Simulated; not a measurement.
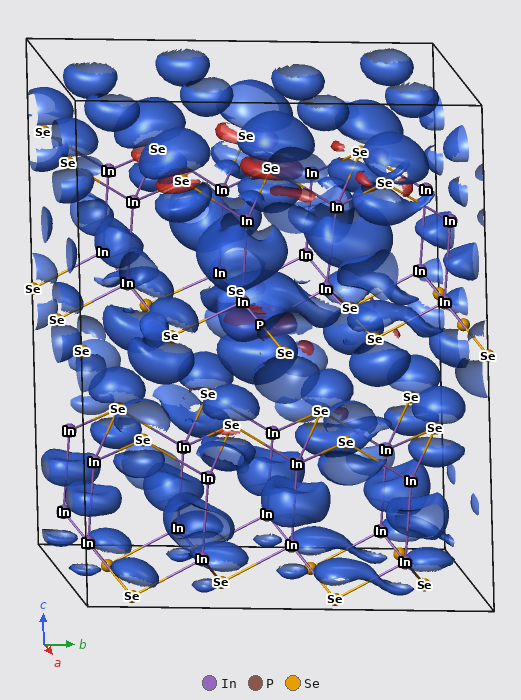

The picture shows: P on a selenium site in InSe (64-site supercell, charge −1 at the neutral defect's positions). Change of density from the neutral defect, for each electron added, positive where density is gained: blue surfaces at +0.001 and red ones at −0.001 1/Å³, in the supercell (defect at the centre) seen slightly off an axis (the regions close to the nuclei are left out). Cores are masked to 0.9 Å (In), 0.8 Å (P) and 0.8 Å (Se).

Host space group R3m; k mesh 2×1×1, Gaussian smearing of 0.05 eV; spin-polarised; the charge is compensated by a uniform background, with no correction for the cell's size. Periodic copies of the defect are only 8.0 Å apart, so its states may overlap. The defect started at one place with small seeded moments; other sites and spin states weren't tried.

The calculation used DFT PBE, scalar-relativistic, plane waves, PAW.

In a PAW calculation such maps are meaningful between the atoms, not at the nuclei.

Where does the charge come from or go?

The map is the change of the whole density, so it holds the host's screening as well as the carrier: about 10 % of it stands above the even share that like atoms far from the site hold, and about 10 % lies on the four atoms within 2.6 Å of the site, out of 64. Shares are sums over atomic cells sized by the Bader volumes. Neither charge state keeps a moment in this calculation; in the one with an odd electron count both spins share partly filled bands, which isn't shown to be the ground state. The neutral cell has no gap at its Fermi level: its highest electrons sit in a partly filled band, so moments needn't be whole; PBE's narrow gaps, its spreading of carriers and the small cell can add to this.

Run times: 4.1 min (charged defect), 40 s (perfect supercell) and 4.1 min (neutral defect), on 8 threads of Arm Neoverse V1, on a shared host.
